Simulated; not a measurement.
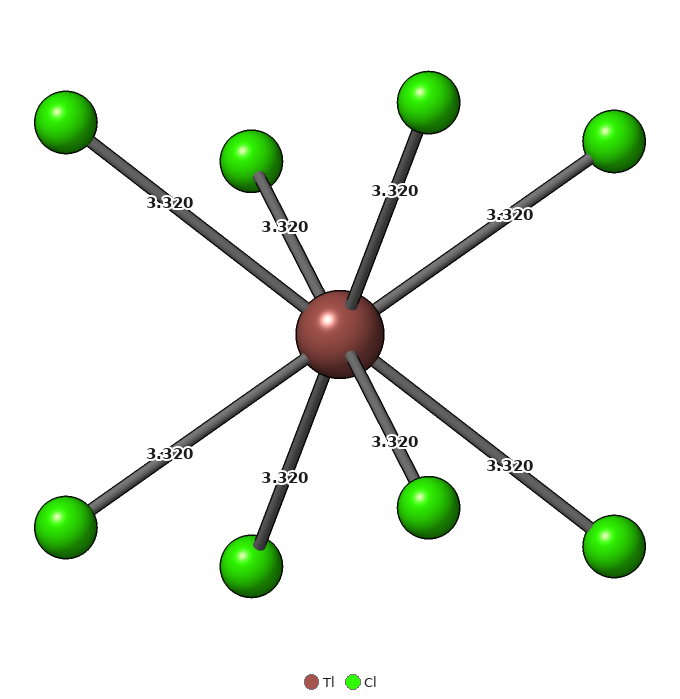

The surroundings of site Tl1 (at 0.000, 0.000, 0.000) in TlCl (Pm-3m, No. 221), with bond lengths in Å.

Source of the atomic positions: a calculation's input that goes back to an entry of the Crystallography Open Database (an earlier step may have relaxed or displaced it).

```
CELL_PARAMETERS angstrom
3.83400 0.00000 0.00000
0.00000 3.83400 0.00000
0.00000 0.00000 3.83400
ATOMIC_POSITIONS crystal
Tl 0.00000 0.00000 0.00000
Cl 0.50000 0.50000 0.50000
```

Bond valence s = exp((R0 − d)/b), R0 fitted to published crystal structures with b = 0.37 Å; R0 in Å: Tl+–Cl 2.539.

Q: Calculate the bond-valence sum of Tl1 from the bonds drawn.

A: 8 × 0.121 = 0.97 v.u., against a formal valence of 1: a close match.

Q: And over the whole structure?

A:
| site | x, y, z | formal valence | bond-valence sum | difference |
| --- | --- | --- | --- | --- |
| Tl1 | 0.000, 0.000, 0.000 | +1 | 0.97 | -0.03 |
| Cl1 | 0.500, 0.500, 0.500 | −1 | 0.97 | -0.03 |

These sums include all anions within 5 Å. The global instability index (root mean square of the differences over all atoms) is 0.03 v.u.: little strain. The cell was not relaxed for this table, and a volume that is off by a few per cent shifts all sums together.

The r2SCAN single point behind this (2 atoms in its input) took 4.7 s of wall time on one thread (processor not recorded). Launch command: `dft run input.yaml --threads 1 --pin off --max-ram 1228MiB --backend cpu --events-out ev --progress --plain --runs-dir out`. The program was a development build.
